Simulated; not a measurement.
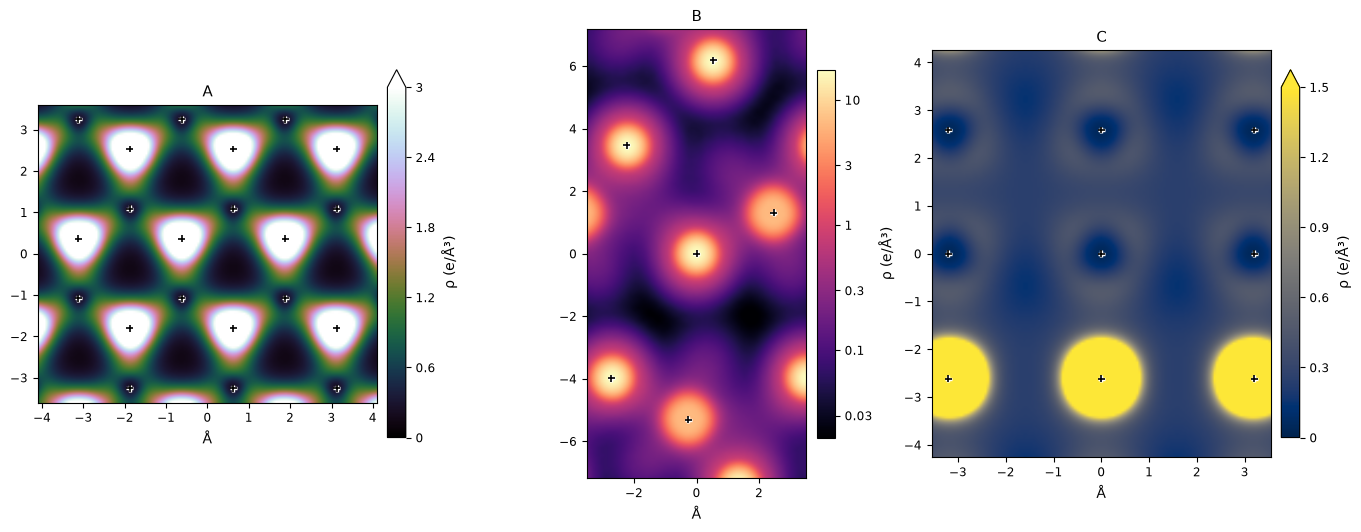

The valence charge density (pseudo) of 3 systems, each on a plane through atoms (crosses mark nuclei in the plane).

All numbers below come from an electronic-structure code, DFT PBEsol, scalar-relativistic, plane waves, PAW.

System 1: BN, the (001) plane of the conventional cell. Space group R3m; a cell that goes back to a database of computed crystals (as listed there, or changed since), not necessarily the ambient phase.

System 2: Si2W, the (010) plane of the conventional cell. Space group I4/mmm.

```
Si W
1.0
     3.20250    0.00000    0.00000
     0.00000    3.20250    0.00000
     0.00000    0.00000    7.81573
Si W
4 2
Direct
  0.00000 0.00000 0.33450
  0.50000 0.50000 0.83450
  0.00000 0.00000 0.66550
  0.50000 0.50000 0.16550
  0.00000 0.00000 0.00000
  0.50000 0.50000 0.50000
```

System 3: Te2Mo, the (010) plane of the conventional cell. Space group P2₁/m; a cell that goes back to a database of computed crystals (as listed there, or changed since), not necessarily the ambient phase; computed without spin polarisation.

### Which map belongs to which system?

Panel A is system 1, BN: the plane holds B and N. B–N (1.45 Å): the density is about 1.8 e/Å³ at the midpoint. Panel B is system 3, Te2Mo: the plane holds Te and Mo. Te–Mo (2.80 Å): ρ at the midpoint is about 0.41 e/Å³. Panel C is system 2, Si2W: the plane holds Si and W. Si–W (2.61 Å): the density is about 0.42 e/Å³ at the midpoint.

Time and hardware: 3 timed runs behind this (PBEsol cell relaxation; inputs of 2 to 12 atoms) took 37 s to 21 min of wall time each, on 1 to 2 threads of various Arm Neoverse and Intel Xeon processors. Launch command of the longest: `dft run input.yaml --threads 2 --pin off --max-ram 5120MiB --backend cpu --events-out ev --progress --plain --runs-dir out`. The hosts were shared, so the times are rough. The program was a development build.
